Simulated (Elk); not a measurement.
InAs: field-gradient calculation (part 1 of 2)

InAs (F-43m, 2 atoms in the cell), computed with DFT, PBE, all-electron APW+lo, Dirac cores, scalar-relativistic bands, no spin polarisation (Elk 11.2.3 (patched build)).

The structure derives from an entry of the Crystallography Open Database. The run did not end well. It belongs to a series of runs on one base structure; here: maxscl = 6.

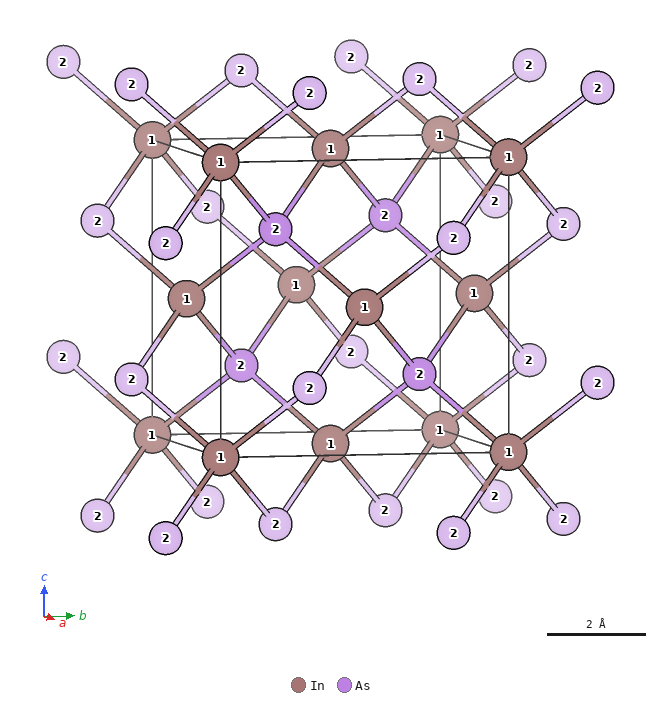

Figure 1. The input geometry (ball-and-stick view of the cell 4 times as large as that of the calculation, set on its symmetry axes, seen at an oblique angle; neighbours outside the cell are drawn fainter; atoms are numbered from 1 in the order of the input).

The input (elk.in)
```
tasks
  0
  110
  115

xctype
  20

rgkmax
  8.0

gmaxvr
  16.0

lmaxapw
  10

lmaxo
  7

lmaxi
  3

nrmtscf
  2.0

nempty
  8

epspot
  1e-06

epsengy
  1e-05

maxscl
  6

hmaxvr
  6.0

lradstp
  4

swidth
  0.002

tforce
  .true.

sppath
  './'

avec
  0.00000000000 5.71453180087 5.71453180087
  5.71453180087 0.00000000000 5.71453180087
  5.71453180087 5.71453180087 0.00000000000

atoms
  2
  'In.in'
  1
  0.000000000000 0.000000000000 0.000000000000   0.000 0.000 0.000
  'As.in'
  1
  0.750000000000 0.750000000000 0.750000000000   0.000 0.000 0.000

ngridk
  8 8 8
```

Species file In.in
```
 'In'                                       : spsymb
 'indium'                                   : spname
  -49.0000                                  : spzn
   209300.4102                              : spmass
  0.285714E-06    2.3700    54.7600    600    : rminsp, rmt, rmaxsp, nrmt
  16                                        : nstsp
   1   0   1   2.00000  T                   : nsp, lsp, ksp, occsp, spcore
   2   0   1   2.00000  T
   2   1   1   2.00000  T
   2   1   2   4.00000  T
   3   0   1   2.00000  T
   3   1   1   2.00000  T
   3   1   2   4.00000  T
   3   2   2   4.00000  T
   3   2   3   6.00000  T
   4   0   1   2.00000  T
   4   1   1   2.00000  F
   4   1   2   4.00000  F
   4   2   2   4.00000  F
   4   2   3   6.00000  F
   5   0   1   2.00000  F
   5   1   1   1.00000  F
   1                                        : apword
    0.1500   0  F                           : apwe0, apwdm, apwve
   0                                        : nlx
   5                                        : nlorb
   0   2                                    : lorbl, lorbord
    0.1500   0  F                           : lorbe0, lorbdm, lorbve
    0.1500   1  F
   1   2                                    : lorbl, lorbord
    0.1500   0  F                           : lorbe0, lorbdm, lorbve
    0.1500   1  F
   2   2                                    : lorbl, lorbord
    0.1500   0  F                           : lorbe0, lorbdm, lorbve
    0.1500   1  F
   1   2                                    : lorbl, lorbord
    0.1500   0  F                           : lorbe0, lorbdm, lorbve
   -2.7840   0  T
   2   2                                    : lorbl, lorbord
    0.1500   0  F                           : lorbe0, lorbdm, lorbve
   -0.6687   0  T
```

Species file As.in
```
 'As'                                       : spsymb
 'arsenic'                                  : spname
  -33.0000                                  : spzn
   136573.7220                              : spmass
  0.348155E-06    2.1800    44.7786    500    : rminsp, rmt, rmaxsp, nrmt
  12                                        : nstsp
   1   0   1   2.00000  T                   : nsp, lsp, ksp, occsp, spcore
   2   0   1   2.00000  T
   2   1   1   2.00000  T
   2   1   2   4.00000  T
   3   0   1   2.00000  T
   3   1   1   2.00000  T
   3   1   2   4.00000  T
   3   2   2   4.00000  F
   3   2   3   6.00000  F
   4   0   1   2.00000  F
   4   1   1   1.00000  F
   4   1   2   2.00000  F
   1                                        : apword
    0.1500   0  F                           : apwe0, apwdm, apwve
   0                                        : nlx
   5                                        : nlorb
   0   2                                    : lorbl, lorbord
    0.1500   0  F                           : lorbe0, lorbdm, lorbve
    0.1500   1  F
   1   2                                    : lorbl, lorbord
    0.1500   0  F                           : lorbe0, lorbdm, lorbve
    0.1500   1  F
   2   2                                    : lorbl, lorbord
    0.1500   0  F                           : lorbe0, lorbdm, lorbve
    0.1500   1  F
   2   2                                    : lorbl, lorbord
    0.1500   0  F                           : lorbe0, lorbdm, lorbve
   -1.4917   0  T
   0   2                                    : lorbl, lorbord
    0.1500   0  F                           : lorbe0, lorbdm, lorbve
   -0.5401   0  T
```

Run as:
```bash
OMP_NUM_THREADS=1 elk
```

Standard output
```
┌─────────────────────────────────┐
│ Elk code version 11.2.3 started │
└─────────────────────────────────┘

┌──────────────────┐
│ Current task : 0 │
└──────────────────┘

Warning(gndstate): failed to reach self-consistency after 6 loops

Warning(gndstate): core states of species 1 leak from the muffin-tin :   0.4718541426E-03

Warning(gndstate): core states of species 2 leak from the muffin-tin :   0.5438259985E-03

Warning(gndstate): forces or DFT+U at lmaxo under 8 : 7
 silicon's forces are 2 per cent off at 6: type lmaxo 8 and lmaxapw 10

Warning(gndstate): forces can be off the total's slope: 2 to 8 per cent in diamond at rgkmax 7
 and under, 4e-4 Ha/bohr in iron by PBE: check them with a larger rgkmax

┌────────────────────┐
│ Current task : 110 │
└────────────────────┘

Warning(rhonorm): total charge density incorrect for s.c. loop 1
 Calculated :    81.91666670
 Required   :    82.00000000

Info(mossbauer):
 Mossbauer parameters written to MOSSBAUER.OUT

┌────────────────────┐
│ Current task : 115 │
└────────────────────┘

Info(writeefg): electric field gradient written to EFG.OUT

┌──────────────────┐
│ Elk code stopped │
└──────────────────┘
```

INFO.OUT (set-up, first and last loops)
```
┌─────────────────────────┐
│ Elk code version 11.2.3 │
└─────────────────────────┘

All units are atomic (Hartree, Bohr, etc.)

┌─────────────────────────────────────────────────┐
│ Ground-state run starting from atomic densities │
└─────────────────────────────────────────────────┘

Lattice vectors :
   0.000000000       5.714531801       5.714531801
   5.714531801       0.000000000       5.714531801
   5.714531801       5.714531801       0.000000000

Reciprocal lattice vectors :
 -0.5497550391      0.5497550391      0.5497550391
  0.5497550391     -0.5497550391      0.5497550391
  0.5497550391      0.5497550391     -0.5497550391

Unit cell volume      :    373.2260575
Brillouin zone volume :   0.6646111879

Muffin-tin inner radius fraction :   0.1000000000E-01

Nuclei treated as point charges

Species : 1 (In)
 parameters loaded from : In.in
 name : indium
 nuclear charge    :   -49.00000000
 electronic charge :    49.00000000
 atomic mass :    209300.4102
 muffin-tin radius :    2.370000000
 number of radial points in muffin-tin :   1197
 inner part over the whole radius :   0.9904406913E-02
 number on inner part of muffin-tin    :    865
 approximate nuclear radius :   0.8768807633E-04
 number of mesh points to nuclear radius :    463
 atomic positions (lattice), magnetic fields (Cartesian) :
  1 :   0.00000000  0.00000000  0.00000000    0.00000000  0.00000000  0.00000000

Species : 2 (As)
 parameters loaded from : As.in
 name : arsenic
 nuclear charge    :   -33.00000000
 electronic charge :    33.00000000
 atomic mass :    136573.7220
 muffin-tin radius :    2.180000000
 number of radial points in muffin-tin :    997
 inner part over the whole radius :   0.9465724962E-02
 number on inner part of muffin-tin    :    713
 approximate nuclear radius :   0.7712558785E-04
 number of mesh points to nuclear radius :    372
 atomic positions (lattice), magnetic fields (Cartesian) :
  1 :   0.75000000  0.75000000  0.75000000    0.00000000  0.00000000  0.00000000

Total number of atoms per unit cell :    2
Total muffin-tin volume :    99.15823553
 ratio of muffin-tin to unit cell volume :   0.2656787583

Spin treatment :
 spin-unpolarised

Number of Bravais lattice symmetries :   48
Number of crystal symmetries         :   24
Crystal has no inversion symmetry
Complex Hermitian eigensolver will be used

k-point grid :      8     8     8
k-point offset :    0.000000000       0.000000000       0.000000000
k-point set is reduced with full crystal symmetry group
Total number of k-points :       43

Muffin-tin radius times maximum |G+k| :    8.000000000
 using average radius
Maximum |G+k| for APW functions       :    3.516483516
Maximum (1/2)|G+k|²                   :    6.182828161
Maximum |G| for potential and density :    16.00000000
Constant for pseudocharge density :    9
 order of it for each species :   16  16
 order of it for pair densities of each species (exact exchange by exxq0 0: 17) :   14  12
Radial integration step length :    4

G-vector grid sizes :     42    42    42
Number of G-vectors :    25821

Maximum angular momentum used for
 APW functions            :   10
 outer part of muffin-tin :    7
 inner part of muffin-tin :    3

Total nuclear charge    :   -82.00000000
Total core charge       :    48.00000000
Total valence charge    :    34.00000000
Total excess charge     :    0.000000000
Total electronic charge :    82.00000000

Effective Wigner radius, rₛ :    1.028071134

Number of empty states         :     16
Total number of valence states :     34
Total number of core states    :     48

Third-order local-orbitals added for an l without core states : T
Total number of local-orbitals :     37

Exchange-correlation functional :     20     0     0
 Perdew-Burke-Ernzerhof, Phys. Rev. Lett. 77, 3865 (1996)
 gradient requirement :    1
 generalised gradient approximation (GGA)

Smearing type :    3
 Fermi-Dirac
Smearing width :   0.2000000000E-02
Effective electronic temperature (K) :    631.5500496

Mixing type :    3
 Broyden mixing, J. Phys. A: Math. Gen. 17, L317 (1984)

Kohn-Sham potential initialised from atomic data

┌──────────────────────────────┐
│ Self-consistent loop started │
└──────────────────────────────┘

┌─────────────────┐
│ Loop number : 1 │
└─────────────────┘

Energies :
 Fermi                       :     0.68761940991900E-01
 sum of occupied eigenvalues :     -4856.6495728084
 electron kinetic            :      8492.1167292010
 core electron kinetic       :      8101.1128277933
 Coulomb                     :     -16393.052067554
 Coulomb potential           :     -13025.801753272
 nuclear-nuclear             :     -813.48001085884
 electron-nuclear            :     -18148.583182762
 Hartree                     :      2569.0111260671
 Madelung                    :     -9880.1511909175
 xc potential                :     -322.96454873717
 exchange                    :     -239.66383544069
 correlation                 :     -4.2497504223421
 electron entropic           :    -0.72555571379602E-05
 total energy                :     -8144.8489314713

Density of states at Fermi energy :   0.3998784831
 (states/Hartree/unit cell)

Estimated indirect band gap :   0.1119604742E-01
 from k-point 1 to k-point 1
Estimated direct band gap   :   0.1119604742E-01
 at k-point 1

Charges :
 core                        :    48.00000000
 valence                     :    34.00000000
 interstitial                :    4.177390450
 muffin-tins (core leakage)
  species : 1 (In)
   atom 1                    :    46.74981866     (  0.4863244764E-03)
  species : 2 (As)
   atom 1                    :    31.07279089     (  0.5451727536E-03)
 total in muffin-tins        :    77.82260955
 total calculated charge     :    81.99883723
 total charge                :    82.00000000
 error                       :   0.1162767973E-02

┌─────────────────┐
│ Loop number : 2 │
└─────────────────┘

Energies :
 Fermi                       :     0.69714777999198E-01
 sum of occupied eigenvalues :     -4856.6012179340
 electron kinetic            :      8491.9238199862
 core electron kinetic       :      8100.9748469050
 Coulomb                     :     -16393.067933676
 Coulomb potential           :     -13025.782204986
 nuclear-nuclear             :     -813.48001085884
 electron-nuclear            :     -18148.633291908
 Hartree                     :      2569.0453690914
 Madelung                    :     -9880.1768311830
 xc potential                :     -322.74283293418
 exchange                    :     -239.66450647815
 correlation                 :     -4.2497868771553
 electron entropic           :    -0.76342342963315E-05
 total energy                :     -8145.0584146793

Density of states at Fermi energy :   0.4258540747
 (states/Hartree/unit cell)

Estimated indirect band gap :   0.1090155282E-01
 from k-point 1 to k-point 1
Estimated direct band gap   :   0.1090155282E-01
 at k-point 1
```

The Elk run behind this (2 atoms in its input) lasted 40 s of wall time on one thread of Arm Neoverse N1. The host was shared with other jobs, which can slow a run.
